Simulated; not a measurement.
**NaZn15S16 (cell with a defect): density, localisation and related maps**

Input file:

```
crystal:
  lattice:
    - [-5.3561494797, -5.3561494797, 5.3561494797]
    - [5.3561494797, 5.3561494797, 5.3561494797]
    - [-5.3561494797, 5.3561494797, -5.3561494797]
  atoms:
    - { symbol: Na, position: [0.25, 0.5, 0.25], spin: 0.2 }
    - { symbol: Zn, position: [0.5, 0.5, 0.0] }
    - { symbol: Zn, position: [0.25, 0.75, 0.0] }
    - { symbol: Zn, position: [0.75, 0.5, 0.75] }
    - { symbol: Zn, position: [0.5, 0.75, 0.75] }
    - { symbol: Zn, position: [0.25, 0.0, 0.75] }
    - { symbol: Zn, position: [0.0, 0.5, 0.5] }
    - { symbol: Zn, position: [0.75, 0.75, 0.5] }
    - { symbol: Zn, position: [0.5, 0.0, 0.5] }
    - { symbol: Zn, position: [0.25, 0.25, 0.5] }
    - { symbol: Zn, position: [0.0, 0.75, 0.25] }
    - { symbol: Zn, position: [0.75, 0.0, 0.25] }
    - { symbol: Zn, position: [0.5, 0.25, 0.25] }
    - { symbol: Zn, position: [0.0, 0.0, 0.0] }
    - { symbol: Zn, position: [0.75, 0.25, 0.0] }
    - { symbol: Zn, position: [0.0, 0.25, 0.75] }
    - { symbol: S, position: [0.0, 0.25, 0.0], spin: 0.2 }
    - { symbol: S, position: [0.25, 0.25, 0.75] }
    - { symbol: S, position: [0.0, 0.5, 0.75] }
    - { symbol: S, position: [0.5, 0.25, 0.5] }
    - { symbol: S, position: [0.25, 0.5, 0.5], spin: 0.2 }
    - { symbol: S, position: [0.0, 0.75, 0.5] }
    - { symbol: S, position: [0.75, 0.25, 0.25] }
    - { symbol: S, position: [0.5, 0.5, 0.25], spin: 0.2 }
    - { symbol: S, position: [0.25, 0.75, 0.25], spin: 0.2 }
    - { symbol: S, position: [0.0, 0.0, 0.25] }
    - { symbol: S, position: [0.75, 0.5, 0.0] }
    - { symbol: S, position: [0.5, 0.75, 0.0] }
    - { symbol: S, position: [0.25, 0.0, 0.0] }
    - { symbol: S, position: [0.75, 0.75, 0.75] }
    - { symbol: S, position: [0.5, 0.0, 0.75] }
    - { symbol: S, position: [0.75, 0.0, 0.5] }
  host:
    lattice:
      - [0.0, 2.6780747399, 2.6780747399]
      - [2.6780747399, 0.0, 2.6780747399]
      - [2.6780747399, 2.6780747399, 0.0]
    atoms:
      - { symbol: Zn, position: [0.0, 0.0, 0.0] }
      - { symbol: S, position: [0.25, 0.25, 0.25] }
basis:
  ecutwfc: 420
  xc_grid: 2
kpoints:
  mp_grid: { grid: [2, 2, 2], shift: [0.5, 0.5, 0.5] }
hamiltonian:
  xc: pbesol
scf:
  occupations: { method: gaussian, width: 0.02 }
  lower_state_search: "off"
output:
  forces: true
  stress: false
  eigenvalues: true
  populations: true
  charged_corrections:
    defect_position: [0.25, 0.5, 0.25]
    epsilon: [[8.9977, 0.0, 0.0], [0.0, 8.9977, 0.0], [0.0, 0.0, 8.9977]]
  write_density: true
  write_potential: true
  elf: true
  volumetric_format: npy
magnetization:
  spin_polarized: true
relax:
  adjacent_minimum: "off"
  f_tol: 0.03
  max_steps: 40
```

Command:

```sh
dft run input.yaml --threads 8 --pin off --max-ram 16384MiB --backend cpu --events-out ev --progress --plain --runs-dir out
```

The fields are those of the run's last geometry, not of the input's.

Spin-polarised.

Level of theory: DFT PBEsol, scalar-relativistic, plane waves, PAW.

The density is the valence pseudo-density of a PAW calculation; it isn't the true density close to the nuclei.

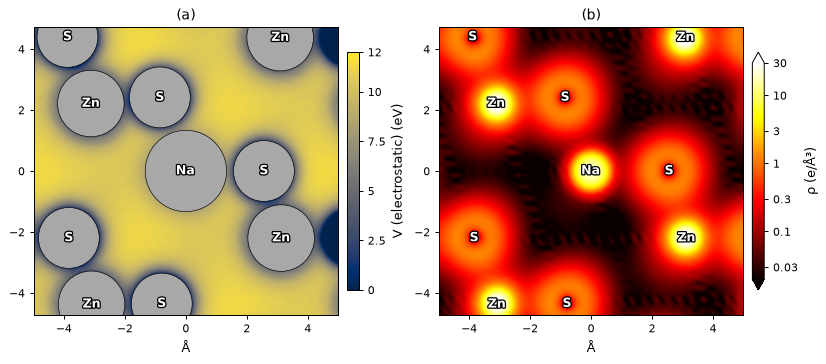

Figure 1. (a) electrostatic potential energy of an electron; (b) valence pseudo-density on the (010) plane of the calculation cell. Grey discs cover the atomic cores in the potential map.

> Interpret the plot.

Atoms in the plane: Na, Zn and S.
Zn–S (2.27 Å): the density is about 0.56 e/Å³ at the midpoint.
Na–S (2.56 Å): ρ at the midpoint is about 0.26 e/Å³.
Zn–S (2.30 Å): the density is about 0.52 e/Å³ at the midpoint.
The density dies away to nearly zero in the voids.
Outside the cores the potential energy rises away from the atoms and is highest about 2.0 Å from the nearest atoms; its zero is arbitrary.

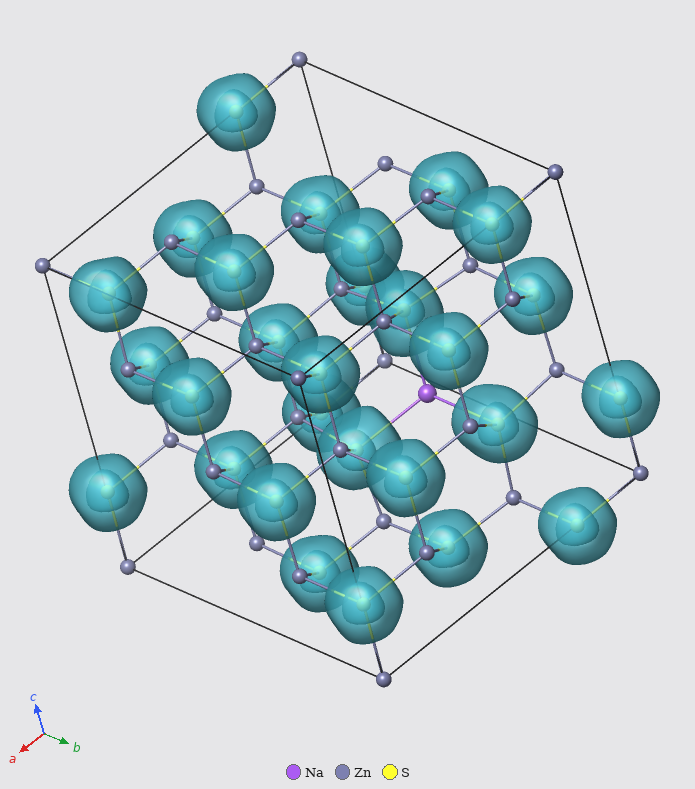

Figure 2. Isosurface of the electron localisation function at 0.75 (cyan), seen at an oblique angle. Core shells and regions of very low density are left out. Sticks mark near contacts.

> Describe the localisation domains.

The ELF exceeds this value in 16 regions wrapped around S (the valence shell of each), counted in one cell of 32 atoms. Any copies at cell faces, edges or corners count once.


Zn–S (2.27 Å): the ELF peaks at about 0.90 in the valence shell of S, 0.9 Å from its nucleus, and is about 0.55 at the midpoint. Na–S (2.56 Å): the ELF peaks at about 0.90 in the valence shell of S, 0.8 Å from its nucleus, and is about 0.55 at the midpoint.

> Does the calculation give a band gap?

It has no gap at the Fermi level at this level of theory.

Timing: the PBEsol relaxation behind this (32 atoms in its input) took 71 s of wall time on 8 threads of Arm Neoverse V1, with a peak memory of 2.3 GiB. The machine was shared, and the program was a development build.
